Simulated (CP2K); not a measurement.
## AgRh: 6 runs along one coordinate

System: AgRh (P-6m2, 2 atoms in the cell).
Method: Kohn-Sham DFT of a periodic cell, PBE, GTH-PBE with UZH-TZVP basis, no spin polarisation (CP2K 2026.2).

The 6 runs differ only in the geometry, by an even scaling of the cell at fixed fractional positions. The structure derives from a Materials Project entry.

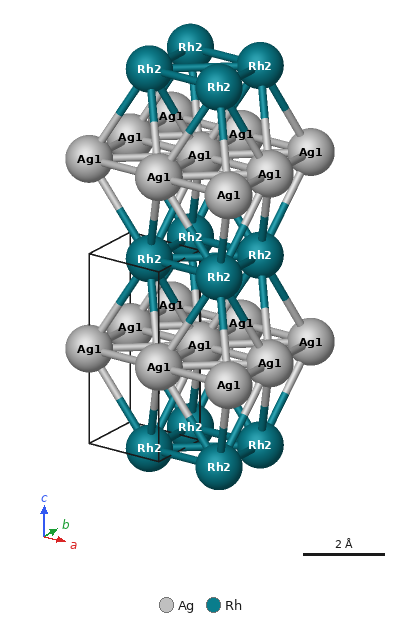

Figure 1. The structure of run 4 (ball-and-stick view of the cell of the calculation, repeated 2 × 2 × 2, seen slightly off an axis; atoms are numbered from 1 in the order of the input). An atom can appear more than once, as a periodic image.

## Input of run 4
```
&GLOBAL
  PROJECT agrh_eos
  RUN_TYPE ENERGY_FORCE
  PRINT_LEVEL LOW
&END GLOBAL
&FORCE_EVAL
  METHOD QS
  STRESS_TENSOR ANALYTICAL
  &DFT
    BASIS_SET_FILE_NAME BASIS_MOLOPT_UZH
    POTENTIAL_FILE_NAME POTENTIAL_UZH
    WFN_RESTART_FILE_NAME previous-RESTART.kp
    &MGRID
      CUTOFF 450
      REL_CUTOFF 60
      NGRIDS 5
    &END MGRID
    &QS
      METHOD GPW
      EPS_DEFAULT 1.0E-10
    &END QS
    &KPOINTS
      SCHEME MONKHORST-PACK 11 11 6
      GAMMA_CENTERED T
      SYMMETRY T
      SYMMETRY_BACKEND SPGLIB
    &END KPOINTS
    &SCF
      SCF_GUESS RESTART
      EPS_SCF 1.0E-6
      MAX_SCF 100
      ADDED_MOS 16
      CHOLESKY OFF
      EPS_EIGVAL 1.0E-7
      &DIAGONALIZATION ON
        ALGORITHM STANDARD
      &END DIAGONALIZATION
      &MIXING ON
        METHOD BROYDEN_MIXING
        ALPHA 0.4
        BETA 1.5
        NBUFFER 8
      &END MIXING
      &SMEAR ON
        METHOD FERMI_DIRAC
        ELECTRONIC_TEMPERATURE [K] 580.226
      &END SMEAR
    &END SCF
    &XC
      &XC_FUNCTIONAL PBE
      &END XC_FUNCTIONAL
    &END XC
    &PRINT
      &KPOINTS ON
      &END KPOINTS
      &MULLIKEN ON
      &END MULLIKEN
      &MO ON
        ENERGIES T
        OCCUPATION_NUMBERS T
        &EACH
          QS_SCF 0
        &END EACH
        ADD_LAST NUMERIC
      &END MO
    &END PRINT
  &END DFT
  &SUBSYS
    &CELL
      A 2.7959833597 0.0000000000 0.0000000000
      B -1.3979916799 2.4213926181 0.0000000000
      C 0.0000000000 0.0000000000 4.8404479744
      PERIODIC XYZ
    &END CELL
    &COORD
      Ag  0.0000000000 0.0000000000 2.4202239872
      Rh  1.3979916800 0.8071308726 0.0000000000
    &END COORD
    &KIND Ag
      BASIS_SET TZVP-MOLOPT-PBE-GTH-q11
      POTENTIAL GTH-PBE-q11
    &END KIND
    &KIND Rh
      BASIS_SET TZVP-MOLOPT-PBE-GTH-q17
      POTENTIAL GTH-PBE-q17
    &END KIND
    &PRINT
      &ATOMIC_COORDINATES ON
      &END ATOMIC_COORDINATES
      &CELL ON
      &END CELL
      &SYMMETRY ON
      &END SYMMETRY
    &END PRINT
  &END SUBSYS
  &PRINT
    &FORCES ON
    &END FORCES
    &STRESS_TENSOR ON
    &END STRESS_TENSOR
  &END PRINT
&END FORCE_EVAL
```

Command:
```bash
OMP_NUM_THREADS=1 cp2k.psmp -i agrh_eos.inp -o agrh_eos.out
```

Run 3 differs from it as follows:
```diff
-      A 2.7959833597 0.0000000000 0.0000000000
-      B -1.3979916799 2.4213926181 0.0000000000
-      C 0.0000000000 0.0000000000 4.8404479744
+      A 2.7589461066 0.0000000000 0.0000000000
+      B -1.3794730533 2.3893174160 0.0000000000
+      C 0.0000000000 0.0000000000 4.7763285309
-      Ag  0.0000000000 0.0000000000 2.4202239872
-      Rh  1.3979916800 0.8071308726 0.0000000000
+      Ag  0.0000000000 0.0000000000 2.3881642654
+      Rh  1.3794730534 0.7964391386 0.0000000000
```

## Results, with one run withheld

```csv
run,volume per atom (Å³),"free energy per atom, from the lowest run given (meV)",pressure (GPa)
1,15.100,14.12,9.16
2,15.421,0.00,5.02
3,15.743,?,?
4,16.385,0.67,−4.61
5,16.707,12.44,−7.07
6,17.028,28.79,−9.21
```

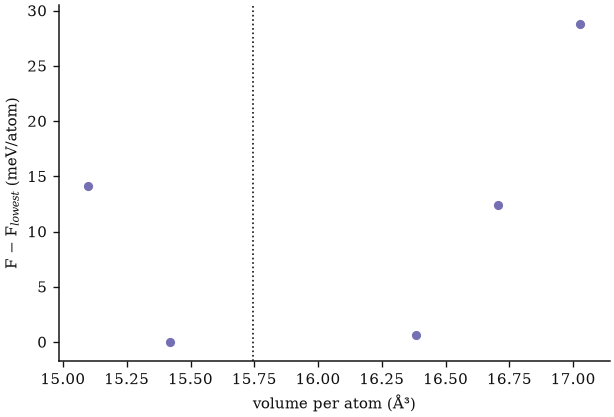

Figure 2. Free energy per atom of the runs given; the dotted line marks run 3.

What should run 3 give?

A cubic polynomial in V^(−2/3) (the Birch–Murnaghan form), fitted to the 5 runs given, misses them by at most 0.01 meV per atom. With x = V^(−2/3) − 0.15684 Å⁻², it reads F = −5.3905 − 2058.8 x + 6.938e+05 x² + 3.3522e+06 x³ (meV per atom). At run 3 it gives −6.34 meV per atom, and the run itself gives −6.34. The slope of the fit gives a pressure −dF/dV of 1.37 GPa there, and the run prints 1.38 GPa. The fit has its minimum at 15.876 Å³ per atom, where V d²F/dV² gives 159 GPa. Cell shape and fractional positions are held, so this is the stiffness under even scaling; the relaxed bulk modulus wasn't computed.

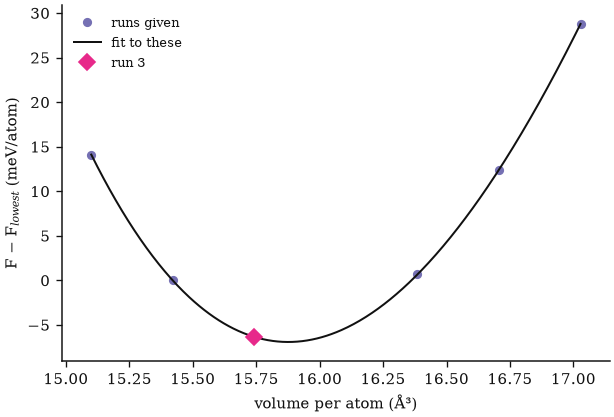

Figure 3. The fit and the withheld run.

## Some lines of the output (run 3)
```
[...]
 CELL| Volume [angstrom^3]:                                            31.485548
 CELL_REF| Volume [angstrom^3]:                                        31.485548
                        Smear method:                                FERMI_DIRAC
  Step     Update method      Time    Convergence         Total energy    Change
  Fermi energy:                                                 0.41529616735388
  Total energy:                                              -146.65599725688074
  Total energy (extrapolated to T->0):                       -146.65555909358889
 MO| E(Fermi):            0.415296 a.u.         11.300783 eV
```

Time and hardware: 6 timed runs behind this (PBE single point; inputs of 2 atoms) needed 2.1 to 3.4 min of wall time each (median 2.5 min), on one thread of Arm Neoverse V2. The hosts were shared, so the times are rough.
